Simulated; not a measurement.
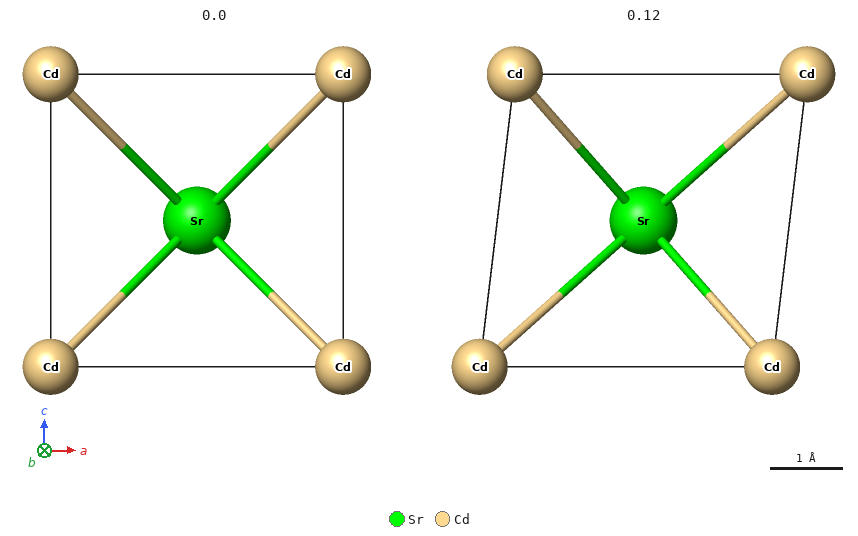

Crystalline SrCd (set up in Pm-3m), under shear of c along a (cell held, atoms fixed by symmetry), with energies (extrapolated to zero smearing) counted from the relaxed crystal, which is the row at zero. The picture shows the first and the last member. The picture is a ball-and-stick view of the cell of the calculation, seen along the b axis.

Computed with an electronic-structure code: DFT PBE, scalar-relativistic, plane waves, PAW. Settings: plane-wave cutoff 420 eV; k-point mesh 10 × 10 × 10; occupations gaussian; smearing width 0.1 eV; no spin polarisation.

```json
{"strain": "0.0", "energy (meV/atom)": "0.00", "a (Å)": "4.072", "c (Å)": "4.072"}
{"strain": "0.02", "energy (meV/atom)": "0.78", "a (Å)": "4.072", "c (Å)": "4.073"}
{"strain": "0.04", "energy (meV/atom)": "?", "a (Å)": "?", "c (Å)": "?"}
{"strain": "0.06", "energy (meV/atom)": "7.42", "a (Å)": "4.072", "c (Å)": "4.079"}
{"strain": "0.08", "energy (meV/atom)": "13.44", "a (Å)": "4.072", "c (Å)": "4.085"}
{"strain": "0.12", "energy (meV/atom)": "30.50", "a (Å)": "4.072", "c (Å)": "4.101"}
```

> One row is withheld. What does the calculation give there?

A parabola through three neighbouring rows (0.0, 0.02, 0.06) gives, with Lagrange weights, (−0.3333)(0.00) + (1.0000)(0.78) + (0.3333)(7.42) = 3.25 meV/atom. The calculation gives 3.20 meV/atom (a = 4.072 Å, c = 4.075 Å). The estimate is 0.05 meV/atom too high. From the first member to the last: Cd–Sr 3.527 → 3.673 Å, Cd–Sr 3.527 → 3.391 Å.

The whole series:

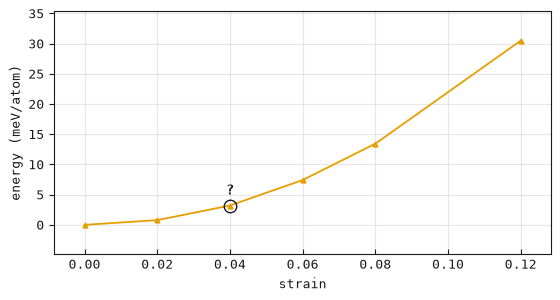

Run times: 6 of the runs behind this (PBE single point; inputs of 2 atoms) needed 2.7 to 10 s of wall time each (median 9.4 s), on one thread (processor not recorded). The program was a development build.
